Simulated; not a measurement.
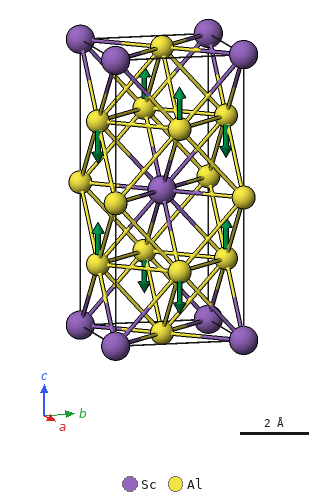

Lattice vibrations of a crystal of ScAl3 relaxed at 5 GPa, space group I4/mmm (No. 139), at the zone centre. The optical levels lie at 167, 236 (×2), 265, 298 (×2), 332, 348 (×2) cm⁻¹. One mode is drawn. The green arrows are the displacements of the atoms (eigenvector over the root of the mass), of arbitrary overall length and sign. The picture is a ball-and-stick view of the conventional cell (2 times the calculation's cell), seen slightly off an axis. Lengths and directions refer to the drawn axes.

Computed with an electronic-structure code, DFT PBEsol, scalar-relativistic, plane waves, PAW. Set-up: plane-wave cutoff 420 eV; k-point mesh 16 × 16 × 16; occupations fermi dirac; smearing width 0.15 eV; target pressure 5 GPa; no spin polarisation.

The frequencies depend somewhat on the k-mesh and the smearing.

> To which level does it belong?

The level at 265 cm⁻¹. This is the B₁g mode, optical level 3 of 6, counted from below, Raman-active by symmetry. The Sc and Al (2b) atoms stay at rest; all motion is along c; atoms of one kind move against one another, with no net shift of their sublattice.

The PBEsol phonon run behind this needed 7 min of wall time on one thread of AMD EPYC 7R43 (Zen 3), with a peak memory of 2.2 GiB. Command: `dft run input.yaml --threads 1 --pin off --max-ram 3072MiB --backend cpu --events-out ev --progress --plain --runs-dir out`. The host was shared, so the time is rough. The program was a development build.
